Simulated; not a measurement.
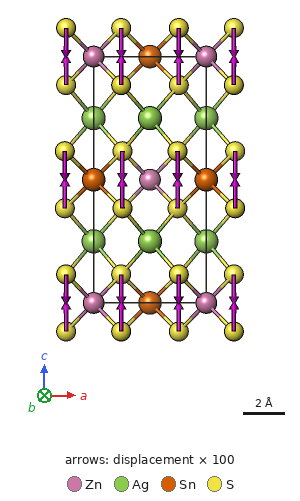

A relaxation of solid ZnAg₂SnS₄ (built on the database structure type). The starting structure is drawn; purple arrows show the displacements (the part carried along by the change of the cell is left out), 100 times their true length.

A ball-and-stick model of the conventional cell (2 times the calculation's cell), seen along the b axis. Lengths and directions refer to the drawn axes.

Level of theory: DFT, r2SCAN, plane waves, PAW.

Input file:
```yaml
crystal:
  lattice:
    - [-2.7826452519, 2.7826452519, 6.0833716097]
    - [2.7826452519, -2.7826452519, 6.0833716097]
    - [2.7826452519, 2.7826452519, -6.0833716097]
  atoms:
    - { symbol: Zn, position: [0.0, 0.0, 0.0] }
    - { symbol: Ag, position: [0.75, 0.25, 0.5] }
    - { symbol: Ag, position: [0.25, 0.75, 0.5] }
    - { symbol: Sn, position: [0.5, 0.5, 0.0] }
    - { symbol: S, position: [0.6399485591, 0.1283360851, 0.0] }
    - { symbol: S, position: [0.1283360851, 0.6399485591, 0.0] }
    - { symbol: S, position: [0.3600514409, 0.3600514409, 0.488387526] }
    - { symbol: S, position: [0.8716639149, 0.8716639149, 0.511612474] }
kpoints:
  mp_grid: { grid: [6, 6, 6] }
hamiltonian:
  xc: r2scan
scf:
  occupations: { method: fermi_dirac, width: 0.02 }
relax:
  f_tol: 0.005
  cell: {}
```

Command:
```bash
dft run input.yaml --threads 4 --pin off --max-ram 5529MiB --backend cpu --events-out ev --progress --plain --runs-dir out
```

Atoms of which element are displaced furthest, and by how much?

Sulfur: up to 0.015 Å, against 0.000 Å for zinc.

What did the optimiser do to the structure, and how much energy did it gain?

The energy falls by 4.7 meV per atom in 3 accepted moves (4 points after the start). The largest force component goes from 0.2 to 0.0036 eV/Å. Pressure: −1.80 GPa at the start and 0.01 GPa at the end. At 1 point the geometry stayed and the basis and grid were re-selected for the new cell (energy shift of 0.1 meV per atom at most each time). The largest moves relative to the cell, 0.015 Å, are those of S5, S6, S7 and S8. S7 goes along −c. Zn and Sn and Ag stay in place. The volume changes by −2.7 %, with a = b 5.565 → 5.484 Å (−1.5 %), c 12.167 → 12.188 Å (+0.2 %). Among the contacts that change: Sn4–S5 2.458 → 2.426 Å, Zn1–S5 2.383 → 2.353 Å, Ag2–S5 2.557 → 2.547 Å. The space group stays I-42m (No. 121). Cost: 70 s on 4 threads of Arm Neoverse V1 (shared host), peak memory 1.3 GiB.
